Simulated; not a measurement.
## Run report: CaF₂, geometry relaxation (part 1 of 2)

System: CaF₂ (3 atoms in the cell).
Method: DFT PBE, scalar-relativistic, plane waves, PAW, no spin polarisation.

The structure derives from an entry of the Crystallography Open Database. It belongs to a series of runs on one base structure; here: relaxed at 25 GPa. Figures and captions count atoms from 1; the log counts them from 0 in places.

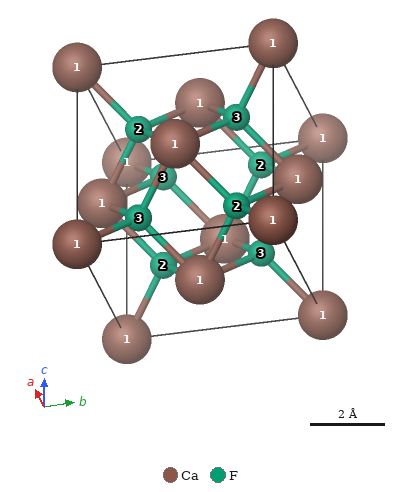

**Figure 1.** The input geometry (ball-and-stick view of the cell 4 times as large as that of the calculation, set on its symmetry axes, seen at an oblique angle; atoms are numbered from 1 in the order of the input).

### The input
```yaml
crystal:
  lattice:
    - [0.0, 2.7554419798, 2.7554419798]
    - [2.7554419798, 0.0, 2.7554419798]
    - [2.7554419798, 2.7554419798, 0.0]
  atoms:
    - { symbol: Ca, position: [0.0, 0.0, 0.0] }
    - { symbol: F, position: [0.25, 0.25, 0.25] }
    - { symbol: F, position: [0.75, 0.75, 0.75] }
basis:
  ecutwfc: 420
kpoints:
  mp_grid: { grid: [8, 8, 8] }
hamiltonian:
  xc: pbe
scf:
  occupations: { method: fixed }
output:
  forces: true
  stress: true
  eigenvalues: true
relax:
  adjacent_minimum: "off"
  f_tol: 0.001
  max_steps: 60
  cell: { stress_tol: 0.02, p_target: 25.0 }
```

Machine: 1 thread of AMD EPYC (Zen 5), 32 GiB of memory available, shared host.

Run as:
```bash
dft run input.yaml --threads 1 --pin off --max-ram 3072MiB --backend cpu --events-out ev --progress --plain --runs-dir out
```

### Log
```
Engine: dft, x86_64-unknown-linux-gnu
Pseudopotentials: kind: paw
Pseudopotential: Ca, paw, valence charge 10, recommended cutoff 420 eV (normal), Ca.paw
Pseudopotential: F, paw, valence charge 7, recommended cutoff 420 eV (normal), F.paw
Functional definition: PBE
  parameter kappa = 0.804
  parameter beta = 0.06672455060314922
  exchange = pbe_x(kappa = kappa, mu = beta*pi^2/3)
  correlation = pbe_c(beta = beta)
Crystal: 3 atoms, lattice volume = 41.841 Å³
Basis set: ecut = 420 eV, 869 PW (Γ), exchange–correlation on 54×54×54 points (8 copies of the dense FFT grid, shifted against one another)
Bands: 16, of which v1, the nominal top of the filled ones, is band 12 counted from 1 (11 counted from 0)
Symmetry: 48 space group operations
Space group: Fm-3m (ITA 225), of the structure as read, at distance tolerance 3.5e-5 Å
k-points: 29 of 512
Non-local potential: Ca, projectors of the file, l = 0: 3, l = 1: 2, l = 2: 2
Non-local potential: F, projectors of the file, l = 0: 2, l = 1: 2, l = 2: 1
PAW form: soft (Blöchl's): semilocal exchange-correlation on the pseudo side does not see the compensation charge
PAW one-centre angular grid: Ca, 110 points (default); XC on 64 Gauss nodes
PAW one-centre angular grid: F, 110 points (default); XC on 64 Gauss nodes
Initial density: superposition of atomic densities (neutral atoms: chi_scale 0, normalization atom), corrected by the library's trained network
Initial wavefunctions: pseudopotential atomic-orbital guess
Functional: x = pbe(κ = 0.804, μ = 0.2195149727645171), c = pbe(β = 0.06672455060314922)
SCF iter   1: F=—  HF=-3439.810809 eV  |F-HF|=—  |Δ(HF+E_count)|=         —  Δρ=7.48e-4  dr2=1.36e-4  ethr=1.77e-3  ⟨swp⟩=4.3  Hψ=2343  notcnv=0  defer=28
preconditioner: auto → none  [insulator: Δε(μ)=7.144 eV  Ē_g=18.285 eV  n_scr=14 (ndim 8)  ℏωp=26.9 eV  f_vac=0.127  ε∞_Penn≈3.2]
SCF iter   2: F=—  HF=-3439.811135 eV  |F-HF|=—  |Δ(HF+E_count)|=   3.26e-4  Δρ=1.05e-3  dr2=3.47e-4  ethr=5.68e-7  ⟨swp⟩=2.3  Hψ=1113  notcnv=0  defer=55
SCF iter   3: F=—  HF=-3439.811077 eV  |F-HF|=—  |Δ(HF+E_count)|=   5.74e-5  Δρ=4.13e-4  dr2=5.94e-5  ethr=5.68e-7  ⟨swp⟩=2.0  Hψ=660  notcnv=0  defer=45
SCF iter   4: F=—  HF=-3439.810793 eV  |F-HF|=—  |Δ(HF+E_count)|=   2.85e-4  Δρ=6.75e-5  dr2=1.04e-6  ethr=2.48e-7  ⟨swp⟩=2.0  Hψ=786  notcnv=0  defer=49
iter 5 did not close the SCF: its close was put off for the readings that it lacked (scf_convergence_deferred on its scf_iter line)
SCF iter   5: F=-3439.810796 eV  HF=-3439.810796 eV  |F-HF|=5.44e-9  |Δ(HF+E_count)|=   3.14e-6  Δρ=1.51e-5  dr2=5.08e-8  ethr=4.32e-9  ⟨swp⟩=2.0  Hψ=812  notcnv=0  defer=49
SCF iter   6: F=-3439.810796 eV  HF=-3439.810796 eV  |F-HF|=2.46e-11  |Δ(HF+E_count)|=   2.75e-8  Δρ=3.30e-6  dr2=3.24e-9  ethr=2.12e-10  ⟨swp⟩=4.2  Hψ=2594  notcnv=0
SCF 1 converged in 6 iterations: F = -3439.810796 eV  dr2 = 3.24e-9
  greatest PAW one-centre occupation: 0.995 electrons in one spin orbital (limit 2), on the Ca atom at site 0 (counted from 0), in its partial waves of l = 0
relax step   1: F+E_penalty+E_count = -3439.81079595 eV  Δ(F+E_penalty+E_count) = +0.000e0 eV  max|allowed force component| = 6.939e-18 eV/Å  Δτ_max = 0.0000 Å  P = +0.004 GPa  Ω = 41.841 Å³  (6 SCF iters, dr2 threshold 1.00e-7 eV, accepted)
Crystal: 3 atoms, lattice volume = 36.015 Å³
Basis set: ecut = 420 eV, 725 PW (Γ), exchange–correlation on 54×54×54 points (8 copies of the dense FFT grid, shifted against one another)
Initial density: handed on by an earlier stage of this run
Initial wavefunctions: those handed on with the density
iter 1 solved again at ethr=2.85e-4 eV; its pass at ethr=3.10e-3 eV (dr2=6.84e-2 eV) is discarded
SCF iter   1: F=—  HF=-3439.586815 eV  |F-HF|=—  |Δ(HF+E_count)|=         —  Δρ=1.08e-2  dr2=6.83e-2  ethr=2.85e-4  ⟨swp⟩=1.0  Hψ=2598  notcnv=0  defer=17
preconditioner: auto → none  [insulator: Δε(μ)=7.837 eV  Ē_g=18.849 eV  n_scr=14 (ndim 8)  ℏωp=29.0 eV  f_vac=0.072  ε∞_Penn≈3.4]
SCF iter   2: F=—  HF=-3439.562169 eV  |F-HF|=—  |Δ(HF+E_count)|=   2.46e-2  Δρ=7.45e-3  dr2=1.12e-2  ethr=2.85e-4  ⟨swp⟩=2.5  Hψ=907  notcnv=0  defer=48
SCF iter   3: F=—  HF=-3439.561034 eV  |F-HF|=—  |Δ(HF+E_count)|=   1.14e-3  Δρ=2.65e-3  dr2=2.11e-3  ethr=4.69e-5  ⟨swp⟩=2.0  Hψ=844  notcnv=0  defer=55
SCF iter   4: F=—  HF=-3439.561009 eV  |F-HF|=—  |Δ(HF+E_count)|=   2.46e-5  Δρ=7.53e-4  dr2=1.32e-4  ethr=8.80e-6  ⟨swp⟩=2.2  Hψ=706  notcnv=0  defer=55
SCF iter   5: F=—  HF=-3439.561115 eV  |F-HF|=—  |Δ(HF+E_count)|=   1.06e-4  Δρ=1.02e-4  dr2=2.36e-6  ethr=5.52e-7  ⟨swp⟩=3.0  Hψ=872  notcnv=0  defer=55
SCF iter   6: F=-3439.561119 eV  HF=-3439.561119 eV  |F-HF|=3.64e-8  |Δ(HF+E_count)|=   4.53e-6  Δρ=1.42e-5  dr2=6.01e-8  ethr=1.25e-9  ⟨swp⟩=8.0  Hψ=2517  notcnv=0
SCF 2 converged in 6 iterations: F = -3439.561119 eV  dr2 = 6.01e-8
  greatest PAW one-centre occupation: 0.996 electrons in one spin orbital (limit 2), on the Ca atom at site 0 (counted from 0), in its partial waves of l = 0
relax step   2: F+E_penalty+E_count = -3439.56111918 eV  Δ(F+E_penalty+E_count) = +2.497e-1 eV  max|allowed force component| = 3.392e-17 eV/Å  Δτ_max = 0.0000 Å  P = +16.873 GPa  Ω = 36.015 Å³  energy of the carried Pulay correction = +2.176e-2 eV  (6 SCF iters, dr2 threshold 3.00e-7 eV, accepted)
Crystal: 3 atoms, lattice volume = 33.756 Å³
Basis set: ecut = 420 eV, 645 PW (Γ), exchange–correlation on 54×54×54 points (8 copies of the dense FFT grid, shifted against one another)
iter 1 solved again at ethr=4.88e-5 eV; its pass at ethr=3.10e-3 eV (dr2=1.17e-2 eV) is discarded
SCF iter   1: F=—  HF=-3439.264998 eV  |F-HF|=—  |Δ(HF+E_count)|=         —  Δρ=4.75e-3  dr2=1.19e-2  ethr=4.88e-5  ⟨swp⟩=1.4  Hψ=2588  notcnv=0  defer=32
preconditioner: auto → none  [insulator: Δε(μ)=8.411 eV  Ē_g=19.349 eV  n_scr=14 (ndim 8)  ℏωp=30.0 eV  f_vac=0.084  ε∞_Penn≈3.4]
SCF iter   2: F=—  HF=-3439.260613 eV  |F-HF|=—  |Δ(HF+E_count)|=   4.38e-3  Δρ=2.75e-3  dr2=1.67e-3  ethr=4.88e-5  ⟨swp⟩=2.2  Hψ=879  notcnv=0  defer=52
SCF iter   3: F=—  HF=-3439.260633 eV  |F-HF|=—  |Δ(HF+E_count)|=   2.02e-5  Δρ=1.32e-3  dr2=3.97e-4  ethr=6.94e-6  ⟨swp⟩=2.0  Hψ=844  notcnv=0  defer=55
SCF iter   4: F=—  HF=-3439.260581 eV  |F-HF|=—  |Δ(HF+E_count)|=   5.25e-5  Δρ=3.70e-4  dr2=2.97e-5  ethr=1.66e-6  ⟨swp⟩=2.0  Hψ=698  notcnv=0  defer=55
SCF iter   5: F=—  HF=-3439.260736 eV  |F-HF|=—  |Δ(HF+E_count)|=   1.56e-4  Δρ=6.62e-5  dr2=1.01e-6  ethr=1.24e-7  ⟨swp⟩=2.9  Hψ=837  notcnv=0  defer=32
SCF iter   6: F=-3439.260738 eV  HF=-3439.260738 eV  |F-HF|=5.32e-9  |Δ(HF+E_count)|=   1.40e-6  Δρ=9.37e-6  dr2=2.19e-8  ethr=1.25e-9  ⟨swp⟩=6.7  Hψ=2420  notcnv=0
SCF 3 converged in 6 iterations: F = -3439.260738 eV  dr2 = 2.19e-8
relax step   3: F+E_penalty+E_count = -3439.26073774 eV  Δ(F+E_penalty+E_count) = +3.004e-1 eV  max|allowed force component| = 2.776e-17 eV/Å  Δτ_max = 0.0000 Å  P = +27.608 GPa  Ω = 33.756 Å³  energy of the carried Pulay correction = +3.110e-2 eV  (6 SCF iters, dr2 threshold 3.00e-7 eV, accepted)
Crystal: 3 atoms, lattice volume = 34.257 Å³
iter 1 solved again at ethr=2.58e-6 eV; its pass at ethr=3.10e-3 eV (dr2=6.19e-4 eV) is discarded
SCF iter   1: F=—  HF=-3439.340729 eV  |F-HF|=—  |Δ(HF+E_count)|=         —  Δρ=1.09e-3  dr2=6.23e-4  ethr=2.58e-6  ⟨swp⟩=1.3  Hψ=2522  notcnv=0  defer=2
preconditioner: auto → none  [insulator: Δε(μ)=8.422 eV  Ē_g=19.371 eV  n_scr=14 (ndim 8)  ℏωp=29.8 eV  f_vac=0.092  ε∞_Penn≈3.4]
SCF iter   2: F=—  HF=-3439.340508 eV  |F-HF|=—  |Δ(HF+E_count)|=   2.21e-4  Δρ=5.91e-4  dr2=8.41e-5  ethr=2.58e-6  ⟨swp⟩=2.0  Hψ=862  notcnv=0  defer=55
SCF iter   3: F=—  HF=-3439.340626 eV  |F-HF|=—  |Δ(HF+E_count)|=   1.18e-4  Δρ=2.95e-4  dr2=1.99e-5  ethr=3.50e-7  ⟨swp⟩=2.0  Hψ=811  notcnv=0  defer=37
SCF iter   4: F=—  HF=-3439.340623 eV  |F-HF|=—  |Δ(HF+E_count)|=   2.72e-6  Δρ=8.53e-5  dr2=1.69e-6  ethr=8.31e-8  ⟨swp⟩=2.0  Hψ=638  notcnv=0  defer=57
SCF iter   5: F=-3439.340624 eV  HF=-3439.340624 eV  |F-HF|=6.71e-8  |Δ(HF+E_count)|=   8.41e-7  Δρ=1.52e-5  dr2=6.28e-8  ethr=1.25e-9  ⟨swp⟩=6.6  Hψ=2372  notcnv=0
SCF 4 converged in 5 iterations: F = -3439.340624 eV  dr2 = 6.28e-8
relax step   4: F+E_penalty+E_count = -3439.34062414 eV  Δ(F+E_penalty+E_count) = -7.989e-2 eV  max|allowed force component| = 5.397e-17 eV/Å  Δτ_max = 0.0000 Å  P = +24.937 GPa  Ω = 34.257 Å³  energy of the carried Pulay correction = +2.898e-2 eV  (5 SCF iters, dr2 threshold 3.00e-7 eV, accepted)
Crystal: 3 atoms, lattice volume = 34.245 Å³
iter 1 solved again at ethr=2.53e-9 eV; its pass at ethr=3.10e-3 eV (dr2=6.08e-7 eV) is discarded
SCF iter   1: F=—  HF=-3439.338691 eV  |F-HF|=—  |Δ(HF+E_count)|=         —  Δρ=4.04e-5  dr2=6.43e-7  ethr=2.53e-9  ⟨swp⟩=2.0  Hψ=2328  notcnv=0
preconditioner: auto → none  [insulator: Δε(μ)=8.404 eV  Ē_g=19.354 eV  n_scr=14 (ndim 8)  ℏωp=29.8 eV  f_vac=0.090  ε∞_Penn≈3.4]
SCF iter   2: F=—  HF=-3439.338804 eV  |F-HF|=—  |Δ(HF+E_count)|=   1.13e-4  Δρ=3.57e-5  dr2=1.97e-7  ethr=2.53e-9  ⟨swp⟩=2.0  Hψ=812  notcnv=0
SCF iter   3: F=-3439.338804 eV  HF=-3439.338804 eV  |F-HF|=6.64e-10  |Δ(HF+E_count)|=   5.15e-8  Δρ=8.09e-6  dr2=9.61e-9  ethr=4.16e-11  ⟨swp⟩=4.0  Hψ=2372  notcnv=0
SCF 5 converged in 3 iterations: F = -3439.338804 eV  dr2 = 9.61e-9
relax step   5: F+E_penalty+E_count = -3439.33880353 eV  Δ(F+E_penalty+E_count) = +1.821e-3 eV  max|allowed force component| = 3.932e-17 eV/Å  Δτ_max = 0.0000 Å  P = +24.999 GPa  Ω = 34.245 Å³  energy of the carried Pulay correction = +2.903e-2 eV  (3 SCF iters, dr2 threshold 9.98e-9 eV, accepted)
Basis set: ecut = 420 eV, 645 PW (Γ), exchange–correlation on 50×50×50 points (8 copies of the dense FFT grid, shifted against one another)
Initial wavefunctions: pseudopotential atomic-orbital guess (no wavefunctions were taken with the density)
iter 1 solved again at ethr=5.74e-7 eV; its pass at ethr=3.10e-3 eV (dr2=1.38e-4 eV) is discarded
SCF iter   1: F=—  HF=-3439.329672 eV  |F-HF|=—  |Δ(HF+E_count)|=         —  Δρ=9.81e-4  dr2=4.46e-5  ethr=5.74e-7  ⟨swp⟩=2.2  Hψ=3559  notcnv=0  defer=55
preconditioner: auto → none  [insulator: Δε(μ)=8.404 eV  Ē_g=19.354 eV  n_scr=14 (ndim 8)  ℏωp=29.8 eV  f_vac=0.095  ε∞_Penn≈3.4]
SCF iter   2: F=—  HF=-3439.330343 eV  |F-HF|=—  |Δ(HF+E_count)|=   6.71e-4  Δρ=4.25e-4  dr2=1.55e-5  ethr=1.86e-7  ⟨swp⟩=2.0  Hψ=783  notcnv=0  defer=37
SCF iter   3: F=—  HF=-3439.330350 eV  |F-HF|=—  |Δ(HF+E_count)|=   7.81e-6  Δρ=2.11e-4  dr2=2.31e-6  ethr=6.46e-8  ⟨swp⟩=2.0  Hψ=635  notcnv=0  defer=4
SCF iter   4: F=—  HF=-3439.330354 eV  |F-HF|=—  |Δ(HF+E_count)|=   3.89e-6  Δρ=1.35e-5  dr2=1.57e-8  ethr=9.63e-9  ⟨swp⟩=2.0  Hψ=783  notcnv=0  defer=1
SCF iter   5: F=—  HF=-3439.330354 eV  |F-HF|=—  |Δ(HF+E_count)|=   2.33e-8  Δρ=3.31e-6  dr2=9.26e-10  ethr=6.54e-11  ⟨swp⟩=2.0  Hψ=780  notcnv=0  defer=1
SCF iter   6: F=-3439.330354 eV  HF=-3439.330354 eV  |F-HF|=1.36e-12  |Δ(HF+E_count)|=   1.34e-9  Δρ=1.15e-7  dr2=1.59e-12  ethr=1.00e-12  ⟨swp⟩=5.0  Hψ=2931  notcnv=0
SCF 6 converged in 6 iterations: F = -3439.330354 eV  dr2 = 1.59e-12
relax step   6: F+E_penalty+E_count = -3439.33035439 eV  Δ(F+E_penalty+E_count) = +8.449e-3 eV  max|allowed force component| = 2.236e-17 eV/Å  Δτ_max = 0.0000 Å  P = +24.326 GPa  Ω = 34.245 Å³  stress off target by 6.74e-1 GPa  SCF on the basis re-selected at this cell (its energy is not comparable with the rows above)  (6 SCF iters)
basis re-selected at this cell: Δ(F+E_penalty+E_count) = +8.449e-3 eV, ΔP = -0.672 GPa vs the last step (what re-selecting the basis moved, of the pressure what is left beyond the Pulay correction that the steps carried, after the strain that the cell walked since its last selection, with what the two solves' SCF thresholds leave and, on support functions, any second-order correction that the steps lacked; it is no measure of the basis error at this ecutwfc). The dense FFT grid was sized anew with the basis: this SCF ran on 25×25×25 points, the steps before it on 27×27×27, so part of this shift can come from that change (see relax.cell in the input reference). This SCF's stress stands 6.74e-1 GPa from its target on what of the cell is left free (relax.cell.stress_tol is 2.00e-2 GPa) and its largest allowed force component is 2.24e-17 eV/Å (relax.f_tol is 1.00e-3 eV/Å): not within both, so this SCF does not close the relaxation
Crystal: 3 atoms, lattice volume = 34.114 Å³
iter 1 solved again at ethr=1.95e-7 eV; its pass at ethr=3.10e-3 eV (dr2=4.69e-5 eV) is discarded
SCF iter   1: F=—  HF=-3439.310171 eV  |F-HF|=—  |Δ(HF+E_count)|=         —  Δρ=2.98e-4  dr2=4.31e-5  ethr=1.95e-7  ⟨swp⟩=2.0  Hψ=2439  notcnv=0  defer=1
preconditioner: auto → none  [insulator: Δε(μ)=8.425 eV  Ē_g=19.371 eV  n_scr=14 (ndim 8)  ℏωp=29.8 eV  f_vac=0.089  ε∞_Penn≈3.4]
SCF iter   2: F=—  HF=-3439.310797 eV  |F-HF|=—  |Δ(HF+E_count)|=   6.26e-4  Δρ=1.66e-4  dr2=5.95e-6  ethr=1.80e-7  ⟨swp⟩=2.0  Hψ=870  notcnv=0  defer=55
SCF iter   3: F=—  HF=-3439.310797 eV  |F-HF|=—  |Δ(HF+E_count)|=   3.06e-7  Δρ=8.38e-5  dr2=1.57e-6  ethr=2.48e-8  ⟨swp⟩=2.0  Hψ=783  notcnv=0  defer=55
SCF iter   4: F=-3439.310797 eV  HF=-3439.310797 eV  |F-HF|=5.15e-8  |Δ(HF+E_count)|=   2.42e-7  Δρ=2.25e-5  dr2=1.07e-7  ethr=1.25e-9  ⟨swp⟩=5.4  Hψ=2489  notcnv=0
SCF 7 converged in 4 iterations: F = -3439.310797 eV  dr2 = 1.07e-7
relax step   7: F+E_penalty+E_count = -3439.31079690 eV  Δ(F+E_penalty+E_count) = +1.956e-2 eV  max|allowed force component| = 3.624e-17 eV/Å  Δτ_max = 0.0000 Å  P = +25.030 GPa  Ω = 34.114 Å³  energy of the carried Pulay correction = +5.477e-4 eV  (4 SCF iters, dr2 threshold 3.00e-7 eV, accepted)
Crystal: 3 atoms, lattice volume = 34.120 Å³
iter 1 solved again at ethr=5.85e-10 eV; its pass at ethr=3.10e-3 eV (dr2=1.40e-7 eV) is discarded
SCF iter   1: F=—  HF=-3439.311009 eV  |F-HF|=—  |Δ(HF+E_count)|=         —  Δρ=2.80e-5  dr2=1.48e-7  ethr=5.85e-10  ⟨swp⟩=2.9  Hψ=2395  notcnv=0
preconditioner: auto → none  [insulator: Δε(μ)=8.429 eV  Ē_g=19.375 eV  n_scr=14 (ndim 8)  ℏωp=29.8 eV  f_vac=0.092  ε∞_Penn≈3.4]
SCF iter   2: F=—  HF=-3439.311650 eV  |F-HF|=—  |Δ(HF+E_count)|=   6.41e-4  Δρ=9.61e-6  dr2=1.62e-8  ethr=5.85e-10  ⟨swp⟩=2.0  Hψ=812  notcnv=0
SCF iter   3: F=—  HF=-3439.311650 eV  |F-HF|=—  |Δ(HF+E_count)|=   1.88e-8  Δρ=5.98e-6  dr2=3.61e-9  ethr=9.63e-12  ⟨swp⟩=6.8  Hψ=2247  notcnv=0
SCF iter   4: F=-3439.311650 eV  HF=-3439.311650 eV  |F-HF|=1.38e-9  |Δ(HF+E_count)|=   4.88e-9  Δρ=2.51e-6  dr2=1.17e-9  ethr=9.63e-12  ⟨swp⟩=4.0  Hψ=1485  notcnv=0
SCF 8 converged in 4 iterations: F = -3439.311650 eV  dr2 = 1.17e-9
relax step   8: F+E_penalty+E_count = -3439.31165036 eV  Δ(F+E_penalty+E_count) = -8.535e-4 eV  max|allowed force component| = 3.161e-17 eV/Å  Δτ_max = 0.0000 Å  P = +25.000 GPa  Ω = 34.120 Å³  energy of the carried Pulay correction = +5.242e-4 eV  (4 SCF iters, dr2 threshold 2.31e-9 eV, accepted)
iter 1 solved again at ethr=6.69e-7 eV; its pass at ethr=3.10e-3 eV (dr2=1.60e-4 eV) is discarded
```

The PBE cell relaxation behind this (3 atoms in its input) took 5.8 s (wall time) on one thread of AMD EPYC 9R45 (Zen 5). The machine was shared with other jobs. The program was a development build.
